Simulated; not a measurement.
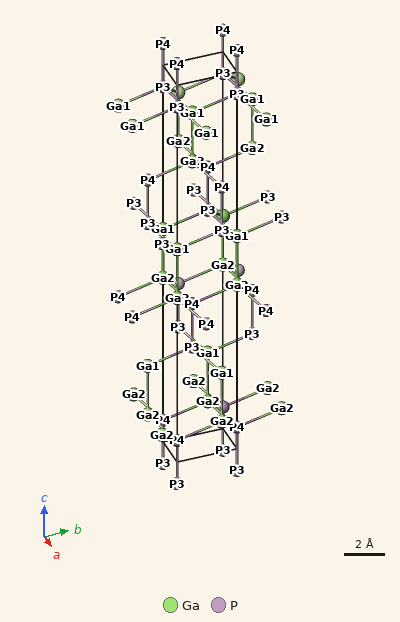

Fig. 1: The structure (ball-and-stick view of the cell 3 times as large as that of the calculation, set on its symmetry axes, seen slightly off an axis; neighbours outside the cell are drawn fainter; atoms are numbered from 1 in the order of the input). Near neighbours in the crystal (not all of them lie inside the picture): Ga has 1 Ga at 2.54 Å and 3 P at 2.45 Å; P has 3 Ga at 2.45 Å and 1 P at 2.26 Å.

**GaP: one change and its effect**

System: GaP (R-3m, 4 atoms in the cell).
Method of the first run: Kohn-Sham DFT of a periodic cell, r2SCAN, built-in PAW, no spin polarisation.

The structure derives from a Materials Project entry. Text and figures count atoms from 1; the logs count them from 0 in places.

Input file, the first run:
```yaml
crystal:
  lattice:
    - [1.9811231871, 1.1438020054, 6.5569364368]
    - [-1.9811231871, 1.1438020054, 6.5569364368]
    - [0.0, -2.2876040107, 6.5569364368]
  atoms:
    - { symbol: Ga, position: [0.564628, 0.564628, 0.564628] }
    - { symbol: Ga, position: [0.435372, 0.435372, 0.435372] }
    - { symbol: P, position: [0.942611, 0.942611, 0.942611] }
    - { symbol: P, position: [0.057389, 0.057389, 0.057389] }
hamiltonian:
  xc: r2scan
  pseudopotentials: { kind: paw }
kpoints:
  mp_grid: { grid: [8, 8, 8] }
scf:
  occupations: { method: fermi_dirac, width: 0.05 }
output:
  forces: true
  stress: true
  eigenvalues: true
```

Command:
```bash
dft run input.yaml --threads 2 --pin off --max-ram 5632MiB --backend cpu --events-out ev --progress --plain --runs-dir out
```

Hardware: 2 threads of Intel Xeon @ 2.70GHz, 189 GiB of memory available, shared host.

Output, shortened to warnings, some set-up lines, iterations and results (the first run):
```
Basis set: ecut = 500 eV, 2273 PW (Γ), FFT grids on a1−a3, a2−a3, a3, exchange–correlation on 120×120×216 points (64 copies of the dense FFT grid, shifted against one another)
Symmetry: 12 space group operations
k-points: 65 of 512
Initial density: superposition of atomic densities (neutral atoms: chi_scale 0, normalization atom), corrected by the library's trained network
[...]
SCF iter   1: F=—  HF=-9100.207977 eV  |F-HF|=—  |Δ(HF+E_count)|=         —  Δρ=9.05e-3  dr2=8.81e-2  dr2_τ=1.10e-2  ethr=1.77e-3  ⟨swp⟩=6.2  Hψ=7279  notcnv=0
SCF iter   2: F=—  HF=-9100.207823 eV  |F-HF|=—  |Δ(HF+E_count)|=   1.54e-4  Δρ=2.19e-3  dr2=2.95e-3  dr2_τ=2.84e-4  ethr=2.45e-4  ⟨swp⟩=3.0  Hψ=3580  notcnv=0
SCF iter   3: F=—  HF=-9100.206552 eV  |F-HF|=—  |Δ(HF+E_count)|=   1.27e-3  Δρ=1.92e-3  dr2=1.58e-3  dr2_τ=2.95e-5  ethr=8.19e-6  ⟨swp⟩=2.0  Hψ=2599  notcnv=0
SCF iter   4: F=—  HF=-9100.206625 eV  |F-HF|=—  |Δ(HF+E_count)|=   7.28e-5  Δρ=6.76e-4  dr2=3.02e-4  dr2_τ=3.97e-6  ethr=4.40e-6  ⟨swp⟩=2.0  Hψ=2480  notcnv=0
SCF iter   5: F=—  HF=-9100.206639 eV  |F-HF|=—  |Δ(HF+E_count)|=   1.40e-5  Δρ=1.43e-4  dr2=1.45e-5  dr2_τ=4.40e-7  ethr=8.39e-7  ⟨swp⟩=2.8  Hψ=2464  notcnv=0
SCF iter   6: F=—  HF=-9100.206645 eV  |F-HF|=—  |Δ(HF+E_count)|=   5.45e-6  Δρ=1.94e-5  dr2=4.58e-7  dr2_τ=3.47e-9  ethr=4.02e-8  ⟨swp⟩=2.0  Hψ=1845  notcnv=0
SCF iter   7: F=-9100.206645 eV  HF=-9100.206645 eV  |F-HF|=1.81e-9  |Δ(HF+E_count)|=   1.88e-7  Δρ=2.39e-6  dr2=6.71e-9  dr2_τ=2.18e-10  ethr=2.78e-10  ⟨swp⟩=8.1  Hψ=7473  …
SCF 1 converged in 7 iterations: F = -9100.206645 eV  dr2 = 6.71e-9
SCF converged after 7 iterations
Free energy (F): -9100.206645 eV
Harris-Foulkes:  -9100.206645 eV  (|F-HF|=1.81e-9)
Internal energy: -9100.206644 eV  (E = F + TS)
E sigma→0 (E₀):  -9100.206645 eV
Entropy (-TS):   -0.000001 eV (-0.000 meV/atom)
Fermi energy:    6.625643 eV
--- Per-component energies (eV) ---
  E_band       = -165.603597
  E_kinetic    = 366.012455
  E_local      = -4597.758001  (includes V_loc(G=0)·N_el)
  E_nonlocal   = 918.487637
  E_hartree    = 2122.864270
  E_xc         = -239.469725
  E_vxc        = -246.402815  (∫ρ·V_xc dr)
  E_paw        = -5158.121581  (= ΣΔE_a)
  E_vpaw       = -863.787873  (= ΣTr[D̂ρ^β])
  E_aug_tail   = -0.000077  (compensation charges beyond the density's cutoff)
  E_vtau       = 12.114929  (kinetic-family band-sum trace: ∫τ·v_τ [+ j·A + Jᵃ·Aᵃ] dr)
  E_ewald      = -2510.733799
  E_core_change = -1.487824  (= ΣΔE_core)
  E_smearing   = -0.000001  (= −TS)
  E_closure    = -0.000000  (closes the sum)
  Σ components = -9100.206645   (vs F -9100.206645, Δ=0.00e0)
--- Forces (eV/Å), atoms counted from 1 ---
  atom   1  Ga    -0.00000000     0.00000000     0.00702656
  atom   2  Ga     0.00000000    -0.00000000    -0.00702656
  atom   3  P      0.00000000     0.00000000     0.08085173
  atom   4  P     -0.00000000    -0.00000000    -0.08085173
  max |Σ_I F_I| component: 0.00e0 eV/Å
--- Stress (GPa, compression-positive) ---
       -5.784662       0.000000       0.000000
        0.000000      -5.784662      -0.000000
        0.000000      -0.000000      -6.297179
  P = ⅓ Tr σ = -5.9555 GPa (-59.555 kbar)
```

The second run used a changed input.

The two runs side by side:

| quantity | the first run | the second run |
| --- | --- | --- |
| outcome | converged | converged |
| free energy per atom (eV) | −2275.0517 | −2241.8556 |
| gap on the mesh (eV) | 1.04 | 0.69 |
| pressure (GPa) | −5.96 | −6.18 |
| largest force (eV/Å) | 0.081 | 0.042 |
| SCF iterations | 7 | 7 |
| irreducible k-points | 65 | 65 |
| plane waves at Γ | 2273 | 1755 |
| wall time (shared host) | 12 s | 5.1 s |

What was changed in the input?

The change (lines with − go, lines with + come):
```diff
-  xc: r2scan
+  xc: pbesol
```

The total energies belong to different methods, so their difference says nothing on which is more stable or more accurate. The gap on the mesh goes from 1.04 to 0.69 eV. The pressure goes from −5.96 to −6.18 GPa. The largest force goes from 0.081 to 0.042 eV/Å. The functional changes from r2SCAN to PBEsol. The number of SCF iterations is the same. The default cutoff goes from 500 to 420 eV with the change. The plane waves at Γ go from 2273 to 1755. On the same kind of shared host the second run took about 0.41 times as long.

Output, shortened to warnings, some set-up lines, iterations and results (the second run):
```
Basis set: ecut = 420 eV, 1755 PW (Γ), FFT grids on a1−a3, a2−a3, a3, exchange–correlation on 54×54×96 points (8 copies of the dense FFT grid, shifted against one another)
Symmetry: 12 space group operations
k-points: 65 of 512
Initial density: superposition of atomic densities (neutral atoms: chi_scale 0, normalization atom), corrected by the library's trained network
[...]
SCF iter   1: F=—  HF=-8967.439190 eV  |F-HF|=—  |Δ(HF+E_count)|=         —  Δρ=5.04e-3  dr2=6.07e-2  ethr=1.77e-3  ⟨swp⟩=6.4  Hψ=7295  notcnv=0
SCF iter   2: F=—  HF=-8967.423259 eV  |F-HF|=—  |Δ(HF+E_count)|=   1.59e-2  Δρ=1.96e-3  dr2=5.87e-3  ethr=1.69e-4  ⟨swp⟩=2.4  Hψ=2481  notcnv=0
SCF iter   3: F=—  HF=-8967.422370 eV  |F-HF|=—  |Δ(HF+E_count)|=   8.88e-4  Δρ=7.51e-4  dr2=7.23e-4  ethr=1.63e-5  ⟨swp⟩=2.0  Hψ=2600  notcnv=0
SCF iter   4: F=—  HF=-8967.422431 eV  |F-HF|=—  |Δ(HF+E_count)|=   6.12e-5  Δρ=4.12e-4  dr2=2.24e-4  ethr=2.01e-6  ⟨swp⟩=2.0  Hψ=2604  notcnv=0
SCF iter   5: F=—  HF=-8967.422447 eV  |F-HF|=—  |Δ(HF+E_count)|=   1.58e-5  Δρ=1.13e-4  dr2=1.53e-5  ethr=6.21e-7  ⟨swp⟩=2.0  Hψ=2622  notcnv=0
SCF iter   6: F=—  HF=-8967.422462 eV  |F-HF|=—  |Δ(HF+E_count)|=   1.48e-5  Δρ=3.14e-5  dr2=5.21e-7  ethr=4.25e-8  ⟨swp⟩=2.7  Hψ=2894  notcnv=0
SCF iter   7: F=-8967.422463 eV  HF=-8967.422463 eV  |F-HF|=9.20e-9  |Δ(HF+E_count)|=   5.59e-7  Δρ=2.77e-6  dr2=6.77e-9  ethr=2.78e-10  ⟨swp⟩=7.9  Hψ=7378  notcnv=0
SCF 1 converged in 7 iterations: F = -8967.422463 eV  dr2 = 6.77e-9
SCF converged after 7 iterations
Free energy (F): -8967.422463 eV
Harris-Foulkes:  -8967.422463 eV  (|F-HF|=9.20e-9)
Internal energy: -8967.422450 eV  (E = F + TS)
E sigma→0 (E₀):  -8967.422456 eV
Entropy (-TS):   -0.000013 eV (-0.003 meV/atom)
Fermi energy:    6.536275 eV
--- Per-component energies (eV) ---
  E_band       = -151.226753
  E_kinetic    = 367.388843
  E_local      = -4596.046193  (includes V_loc(G=0)·N_el)
  E_nonlocal   = 917.993305
  E_hartree    = 2115.079864
  E_xc         = -256.895052
  E_vxc        = -234.761536  (∫ρ·V_xc dr)
  E_paw        = -5006.027338  (= ΣΔE_a)
  E_vpaw       = -835.958270  (= ΣTr[D̂ρ^β])
  E_aug_tail   = -0.000227  (compensation charges beyond the density's cutoff)
  E_ewald      = -2510.733799
  E_core_change = 1.818148  (= ΣΔE_core)
  E_smearing   = -0.000013  (= −TS)
  E_closure    = 0.000000  (closes the sum)
  Σ components = -8967.422463   (vs F -8967.422463, Δ=0.00e0)
--- Forces (eV/Å), atoms counted from 1 ---
  atom   1  Ga     0.00000000     0.00000000     0.03273682
  atom   2  Ga     0.00000000    -0.00000000    -0.03273682
  atom   3  P     -0.00000000     0.00000000     0.04243645
  atom   4  P     -0.00000000    -0.00000000    -0.04243645
  max |Σ_I F_I| component: 7.95e-18 eV/Å
--- Stress (GPa, compression-positive) ---
       -6.061648       0.000000       0.000000
        0.000000      -6.061648      -0.000000
        0.000000      -0.000000      -6.410260
  P = ⅓ Tr σ = -6.1779 GPa (-61.779 kbar)
```

For the first run: The cell is under a tension of 6.0 GPa at this level, so it is not at its volume of zero pressure. For the second run: The cell is under a tension of 6.2 GPa at this level, so it is not at its volume of zero pressure.
